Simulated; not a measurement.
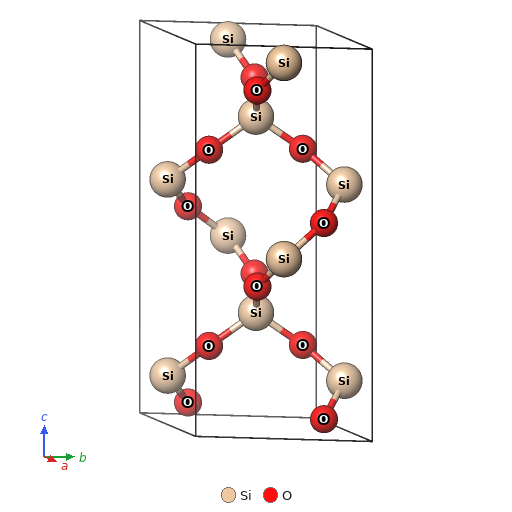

System: SiO₂, space group P6_422 (No. 181). The picture shows the cell.

Structure:
```
CELL_PARAMETERS angstrom
-5.03870 0.00000 0.00000
-2.51935 -4.36364 0.00000
0.00000 0.00000 11.04971
ATOMIC_POSITIONS crystal
Si 0.50000 0.50000 0.79167
Si 0.50000 0.50000 0.29167
Si 0.00000 0.50000 0.95833
Si 0.00000 0.50000 0.45833
Si 0.50000 0.00000 0.62500
Si 0.50000 0.00000 0.12500
O 0.20780 0.20780 0.04167
O 0.20780 0.20780 0.54167
O 0.79220 0.41561 0.87500
O 0.79220 0.41561 0.37500
O 0.41561 0.79220 0.70833
O 0.41561 0.79220 0.20833
O 0.79220 0.79220 0.04167
O 0.79220 0.79220 0.54167
O 0.20780 0.58439 0.87500
O 0.20780 0.58439 0.37500
O 0.58439 0.20780 0.70833
O 0.58439 0.20780 0.20833
```

How it was computed, with an electronic-structure code: rigid slide of a crystal across a plane by tilting cell vector c, one fault a cell, unrelaxed, by plane-wave density functional theory with PAW datasets, free energies less that of the undisturbed cell; scalar-relativistic. Level: LDA, no spin polarisation.

wave cutoff 420 eV; k mesh 5×5×2; occupations Gaussian; smearing width 0.05 eV; k shift (0, 0, 0) (mesh steps); start relaxed; height of the cut 0 (fraction of cell vector c); slip vector (1, -1) (multiples of cell vectors a and b).

The points at slip 0.6, 0.7, 0.8 and 0.9 follow from computed ones by symmetry.

Describe the result: the fault energy, shear traction and gap on the k mesh against slip. The slip takes the values 0.0, 0.1, 0.2, 0.3, 0.4, 0.5, 0.6, 0.7, 0.8, 0.9.

The highest fault energy among the points, a lower bound to the barrier to rigid slip along this vector, is 19000 mJ/m² at slip 0.3; a local minimum of 4480 mJ/m² at slip 0.5 lies on this line, which needn't make it a metastable fault. The shear traction goes from 0 GPa at slip 0.0 to −188 GPa at 0.9, not monotonically, with a high of 250 GPa at 0.2 and a low of −250 GPa at 0.8. The gap on the k mesh stays open and runs from 5.498 eV at slip 0.0 to 4.932 eV at 0.9, with its least value, 3.790 eV, at 0.3. The spacing at cut is 0.922 Å.

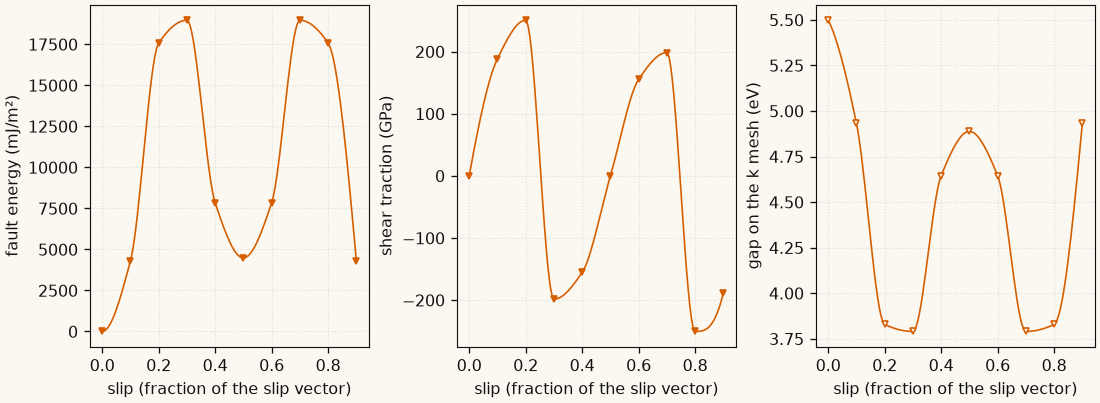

Note: atoms far too close at some points of the scan; odd k mesh can miss points on the zone edge.

Cost: 6 of the runs behind this (LDA single point; inputs of 18 atoms) needed 3.2 to 9.9 s of wall time each (median 6.4 s), on 2 threads of AMD EPYC 9R45 (Zen 5). Launch command: `dft run input.yaml --threads 2 --pin off --max-ram 5120MiB --backend cpu --events-out ev --progress --plain --runs-dir out`. The hosts were shared, and the program was a development build.
